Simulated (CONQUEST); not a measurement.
LiCl: converge calculation

LiCl (P1, 4 atoms in the cell), computed with Kohn-Sham DFT of a periodic cell, LDA, PseudoDojo NC LDA, no spin polarisation (CONQUEST 1.3).

The structure derives from an entry of the Crystallography Open Database. It belongs to a series of runs on one base structure; here: scf_tolerance = 1e-06.

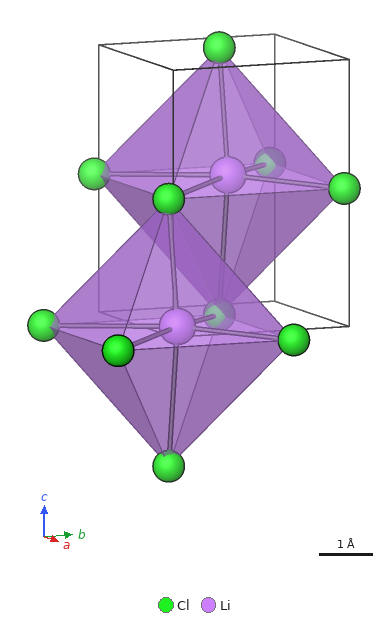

*The input geometry (polyhedral view of the cell of the calculation, seen slightly off an axis; polyhedra are completed across the faces of the cell).*

**Input file**
```
IO.Title LiCl
IO.Coordinates coords.dat
IO.FractionalAtomicCoords T
IO.Iprint 2
IO.Iprint_init 1
General.NumberOfSpecies 2
General.PseudopotentialType hamann
AtomMove.TypeOfRun static
AtomMove.FullStress T
Grid.GridCutoff 120
DM.SolutionMethod diagon
Diag.MPMesh T
Diag.GammaCentred T
Diag.MPMeshX 5
Diag.MPMeshY 5
Diag.MPMeshZ 4
Diag.kT 0.00183747
minE.SCTolerance 1e-06
SC.MaxIters 100
IO.AtomChargeOutput T
%block ChemicalSpeciesLabel
1 35.450 Cl
2 6.940 Li
%endblock
```

Machine: 1 thread of INTEL XEON PLATINUM @ 2.30GHz (Emerald Rapids), 24 GiB of memory available, shared host.

Command:
```bash
OMP_NUM_THREADS=1 Conquest
```

**Log**
```
Simulation cell dimensions:     6.8543 a0 x     6.8543 a0 x     9.6934 a0

      Atomic coordinates (a0)
         Atom         X         Y         Z  Species
            1    0.1524    6.6051    5.0441        1
            2    3.5796    3.1779    0.1974        1
            3    3.2947    3.6382    5.2066        2
            4    6.7218    0.2111    0.3599        2

         Monkhorst-Pack mesh:   5 x   5 x   4 gamma-centred
        This calculation includes non-local pseudopotentials,
         with a maximum core radius of     10.20098956

    Job title: LiCl
    Job to be run: static calculation

    Ground state search:
      Support functions represented with PAO basis
      1:1 PAO to SF mapping
      Non-spin-polarised electrons
      Solving for the K matrix using diagonalisation
      Using Fermi-Dirac smearing

    Integration grid size:     36 x   36 x   48

    Integration grid spacing:  0.190 a0 x 0.190 a0 x 0.202 a0

    Number of species:  2
    --------------------------------------------------------
    |   #  mass (au)  Charge (e)  SF Rad (a0)  NSF  Label  |
    --------------------------------------------------------
    |   1     35.450       7.000        5.856   13  Cl     |
    |   2      6.940       3.000       10.501    6  Li     |
    --------------------------------------------------------
          SCF tolerance:                 0.00000100
          SCF iterations:               100

    LibXC version:  6. 2. 2
    Using the LDA functional Slater exchange
    Using the LDA functional Perdew & Wang

           radial cut-off to be used is taken to be max PAO cut-off radius for this species:    5.590663

           greatest ang. mom. for making density from PAOs:  2

           radial cut-off to be used is taken to be max PAO cut-off radius for this species:   10.200990

           greatest ang. mom. for making density from PAOs:  1
    Minimum blocs/proc is      972. Maximum blocs/proc is      972
    set_atom_dens: In set_atomic_density, electrons :      20.000000000000
 matrix_size & matrix_size_padH =           38          38

    Screened ion int: energy:     -31.690737174750 Ha

    new_SC_potl: Starting.  Tolerance:  0.10000E-05

    PulayMixSC: Starting Pulay mixing, A_up =  0.500 A_dn =  0.500
    PulayMixSC: Spin non-polarised calculation.
          Harris-Foulkes Energy            :       -47.290793624586655 Ha
          (TS=0 as O(N) or entropic contribution is negligible)
          DFT Total Energy                 :       -47.286010205869097 Ha
          Total number of electrons        :        20.000000000000110
    PulayMixSC: Pulay iteration     1 residual:              0.18990E-02
          Harris-Foulkes Energy            :       -47.288203751559593 Ha
          (TS=0 as O(N) or entropic contribution is negligible)
          DFT Total Energy                 :       -47.288047958745111 Ha
          Total number of electrons        :        20.000001101188239
    PulayMixSC: Pulay iteration     2 residual:              0.80537E-03
          Harris-Foulkes Energy            :       -47.288077893360288 Ha
          (TS=0 as O(N) or entropic contribution is negligible)
          DFT Total Energy                 :       -47.288059791942999 Ha
          Total number of electrons        :        20.000001186999654
    PulayMixSC: Pulay iteration     3 residual:              0.30514E-03
          Harris-Foulkes Energy            :       -47.288061509033383 Ha
          (TS=0 as O(N) or entropic contribution is negligible)
          DFT Total Energy                 :       -47.288061508504349 Ha
          Total number of electrons        :        20.000001372530917
    PulayMixSC: Pulay iteration     4 residual:              0.18740E-04
          Harris-Foulkes Energy            :       -47.288061513262903 Ha
          (TS=0 as O(N) or entropic contribution is negligible)
          DFT Total Energy                 :       -47.288061511845271 Ha
          Total number of electrons        :        20.000001481611989
    PulayMixSC: Pulay iteration     5 residual:              0.30683E-05
          Harris-Foulkes Energy            :       -47.288061512313156 Ha
          (TS=0 as O(N) or entropic contribution is negligible)
          DFT Total Energy                 :       -47.288061512300544 Ha
          Total number of electrons        :        20.000001504133156
    PulayMixSC: Pulay iteration     6 residual:              0.15611E-06
    PulayMixSC: Reached SCF tolerance of  0.15611E-06 after      6 iterations
      | Number of electrons      =        20.000002
      |* band energy as 2Tr[K.H] =       -15.486615619997906 Ha
      |  screened ion-ion energy =       -31.690737174750275 Ha
      |  Ha correction           =        -0.079257121663725 Ha
      |  XC correction           =        -0.031451804268227 Ha
      |* Harris-Foulkes energy   =       -47.288061512313156 Ha
      |* DFT total energy        =       -47.288061512300544 Ha
      |  estimated accuracy      =        -0.000000000012612 Ha

    force: Forces on atoms (Ha/a0)
    force:  Atom   X              Y              Z
    force:     1  -0.0049329188   0.0063723422   0.0012725599
    force:     2  -0.0049329188   0.0063723422   0.0012725599
    force:     3   0.0049783150  -0.0063108886  -0.0012646818
    force:     4   0.0049783150  -0.0063108886  -0.0012646818

    force: Maximum force :        0.00637234(Ha/a0) on atom         2 in y direction
    force: Force Residual:        0.00814771 Ha/a0
    force: Total stress:          1.02800733     1.87068225    -0.10504673 GPa
                             1.87068225     1.28676591     0.12352067
                            -0.10504673     0.12352067     2.83611942
    force: Average pressure:     -1.71696422 GPa

    force: Finished force
    get_E_and_F: Change in energy during last step of electronic optimisation:  0.94975E-09

    BIBLIOGRAPHY: Please consider citing the following references in the conquest.bib file

    CONQUEST:         Bowler2002pt, Miyazaki2004, Nakata2020
    Basis:            Bowler2019
    DM:               Bowler:2006xr
    Pseudopotentials: Hamann2013, Bowler2019
    XC references from LibXC:
      P. A. M. Dirac.,  Math. Proc. Cambridge Philos. Soc. 26, 376 (1930)
```

**File coords.dat**
```
    6.8542870767     0.0000000000     0.0000000000
    0.0000000000     6.8542870767     0.0000000000
    0.0000000000     0.0000000000     9.6934257453
4
  0.0222375000   0.9636415000   0.5203655000 1 T T T
  0.5222375000   0.4636415000   0.0203655000 1 T T T
  0.4806760000   0.5307930000   0.5371290000 2 T T T
  0.9806760000   0.0307930000   0.0371290000 2 T T T
```

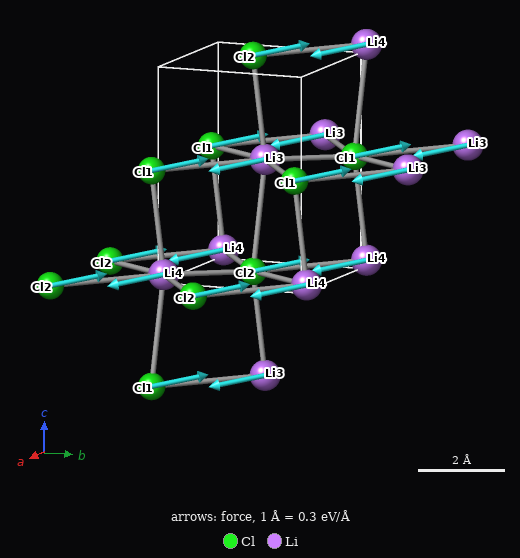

*Forces on the atoms as teal arrows (ball-and-stick view of the cell of the calculation, seen slightly off an axis; bonded neighbours outside the cell are drawn too; atoms are numbered from 1 in the order of the input).*

The largest act on Cl1, Cl2 (0.42 eV/Å); Li3, Li4 (0.42 eV/Å). The geometry is not a stationary point of this energy.

**Results in brief**

```csv
quantity,value
outcome,converged
space group (tolerance 0.01 Å),P1 (1)
electrons treated,20
free energy,−1286.7737 eV
Fermi energy of the self-consistent step,−6.639 eV
gap on the k-point mesh,6.13 eV
pressure,−1.72 GPa
largest force (length of the vector),0.420 eV/Å
wall time,23 s
peak memory,0.47 GiB
```
